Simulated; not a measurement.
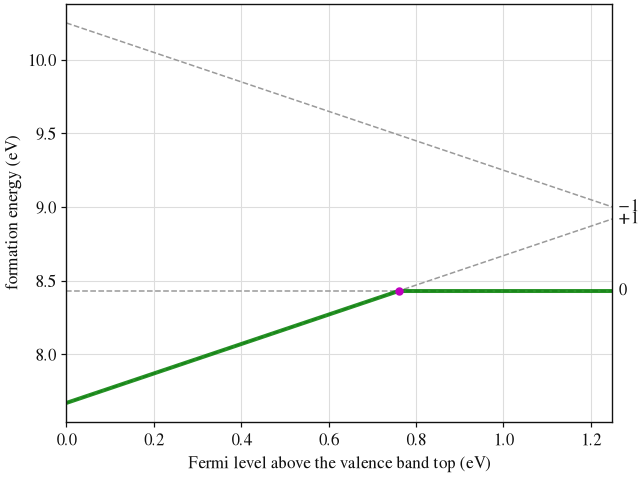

Figure. Formation energy of each charge state against the Fermi level for substitution (removed B, added Tl) in BP. The thick line follows the lowest charge state; the axis spans the host's computed gap.

The stable charge changes at 0.76 eV (+1/0) above the valence band top. Of the charges run, the lowest is +1 at the valence band top, +1 at mid-gap and 0 at the conduction band bottom, 1.25 eV higher. With the Fermi level at mid-gap the formation energy is 8.3 eV against the elements' standard states.

Calculation: charge states of a point defect in a periodic supercell, each relaxed, energies over the elements' standard states with the Fermi level at the host's valence band top, point-charge and potential alignment terms added, no band filling term, levels over that top; plane waves with PAW datasets; energies extrapolated to zero smearing. Level: PBE, allowed, no spin-orbit coupling.

| setting | value |
| --- | --- |
| host atoms in supercell | 16 |
| wave cutoff | 420 eV |
| k mesh | 4×4×4 |
| occupations | Gaussian |
| smearing width | 0.01 eV |
| k shift | (0, 0, 0) (mesh steps) |
| start displacement | 0 Å |
| defect kind | substitution |
| removed element | B |
| added element | Tl |
| defect place | (0, 0, 0) (fraction of the host cell vector) |
| host gap | 1.249 eV |
| static dielectric xx yy zz | (9.26, 9.26, 9.26) |

Cell as given: a = 3.216 Å, b = 3.216 Å, c = 3.216 Å, α = 60.00°, β = 60.00°, γ = 60.00°; 2 atoms.

Caveats: charged cell in a neutralising background; coarse k mesh; fractional moment from partly filled bands; narrow smearing for a metal; potential alignment in doubt; small supercell; starting moments lost; symmetry that the supercell leaves at the site kept.

Wall-clock times with 16 atoms in the input: PBE single point, 0.98 s on 4 threads of Intel Xeon 6975P-C (Granite Rapids); PBE relaxation (3 runs), 20 to 47 s each on 4 threads of Arm Neoverse N1. Launch command: `dft run input.yaml --threads 4 --pin off --max-ram 8192MiB --backend cpu --events-out ev --progress --plain --runs-dir out`. Each time covers all that its run computed. The machines were shared with other jobs. The program was a development build.
